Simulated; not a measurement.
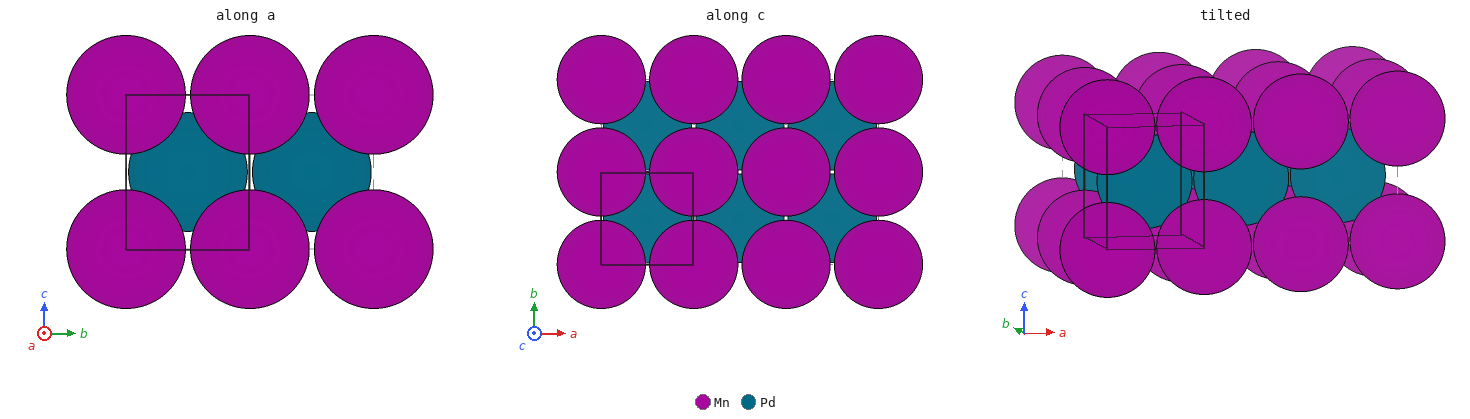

Structure drawing (space-filling), viewed along the a axis, along the c axis and slightly off an axis. The drawing covers 3×2×1 cells, and the solid lines enclose one conventional unit cell. Cell: a = 2.877 Å, b = 2.877 Å, c = 3.585 Å, α = 90.00°, β = 90.00°, γ = 90.00°.

What structure is drawn here?

It has the composition MnPd. The structure has P4/mmm (No. 123) symmetry and a primitive tetragonal lattice. Type of structure: CuAu (L1₀) type. It has 2 atoms to the cell (1 Mn, 1 Pd). The neighbours of Mn are eight Pd and four Mn in a distorted cuboctahedral arrangement (about 2.7 Å to Pd, 2.9 Å to Mn). Each Pd has eight Mn and four Pd in a distorted cuboctahedral arrangement (about 2.7 Å to Mn, 2.9 Å to Pd).

The cell started as a structure as deposited in the Crystallography Open Database. Earlier steps of the study may have refined or changed the cell and positions. The program was used for an electronic-structure calculation on it.

Time and hardware: the run behind this (2 atoms in its input) needed 30 s on 2 threads of Intel Xeon Platinum 8581C (Emerald Rapids), with a peak memory of 0.5 GiB. The host was shared, so the time is rough. The program was a development build.
